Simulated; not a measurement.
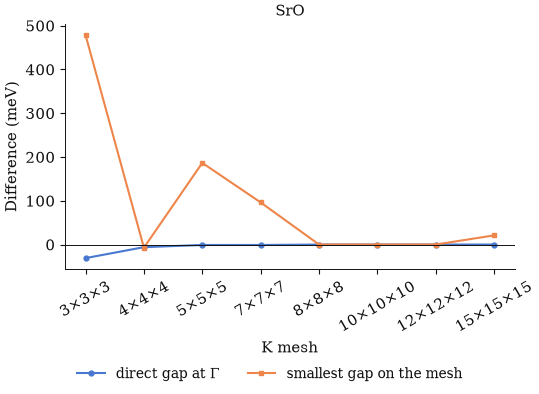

Gaps of rocksalt SrO, space group Fm-3m, 2 atoms in the primitive cell (cubic a = 5.133 Å) as the k mesh is raised, all else fixed. The plot shows differences from the last run, and for the smallest gap from the finest mesh that holds both band edges. The cell is at −4 GPa in LDA. Method: LDA, built-in PAW, no spin polarisation, no spin-orbit coupling, 420 eV cutoff, Fermi-Dirac smearing of 0.1 eV.

**How well are these gaps converged with the k mesh?**

The direct gap at Γ starts −31 meV from the last run and stays within 10 meV of it from 4×4×4 on. The smallest gap needs the band edges (Γ and X) on the mesh. The meshes that have them give 3.147 eV (4×4×4), 3.154 eV (8×8×8), 3.154 eV (10×10×10) and 3.154 eV (12×12×12), the last being the best value; the others give 3.633 eV (3×3×3), 3.341 eV (5×5×5), 3.250 eV (7×7×7) and 3.175 eV (15×15×15).

| k mesh | direct gap at Γ (eV) | smallest gap on the mesh (eV) |
| --- | --- | --- |
| 3×3×3 | 3.818 | 3.633 |
| 4×4×4 | 3.843 | 3.147 |
| 5×5×5 | 3.848 | 3.341 |
| 7×7×7 | 3.848 | 3.250 |
| 8×8×8 | 3.849 | 3.154 |
| 10×10×10 | 3.849 | 3.154 |
| 12×12×12 | 3.849 | 3.154 |
| 15×15×15 | 3.849 | 3.175 |

The PAW data sets were made with another functional. LDA, GGA and most meta-GGA functionals understate gaps.

Time and hardware: 8 timed runs behind this took 0.21 to 0.74 s of wall time each (median 0.3 s), on 2 threads of Intel Xeon Gold 6455B (Sapphire Rapids). Launch command: `dft run input.yaml --threads 2 --pin off --max-ram 5632MiB --backend cpu --events-out ev --progress --plain --runs-dir out`. The hosts were shared, so the times are rough. The program was a development build.
